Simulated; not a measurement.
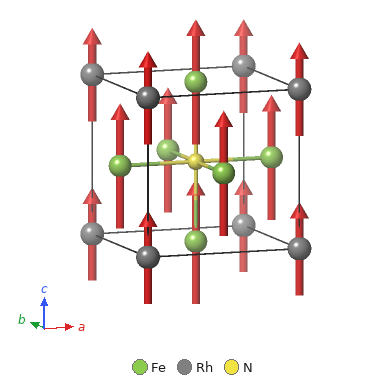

Figure: ball-and-stick view slightly off an axis. The simulation cell is drawn as a box. Arrows are the site magnetic moments above 0.25 μB (those induced on non-metal atoms are left out); longer means larger, and red and blue are up and down (without spin-orbit coupling the axis itself is arbitrary).

This is the state reached for Fe3RhN. Setup: DFT PBEsol, scalar-relativistic, plane waves, PAW; a plane-wave cutoff of 420 eV, a 10×10×10 sampling of the Brillouin zone, Gaussian smearing of 0.1 eV, collinear spins.

**What is the magnetic arrangement?**

Ferromagnetic (within this cell). Site moments: 3 Fe +2.2 μB and 1 Rh +0.8 μB. The net spin moment of the whole cell is 8.0 μB, including what lies between the atoms and on sites without an arrow.

The structure was taken from a structure listed in the Materials Project. This is the structure after a relaxation with the program, DFT PBEsol, scalar-relativistic, plane waves, PAW.

Time and hardware: the PBEsol cell relaxation behind this (5 atoms in its input) took 1.7 min of wall time on one thread of Arm Neoverse V1, with a peak memory of 0.52 GiB. The host was shared, and the program was a development build.
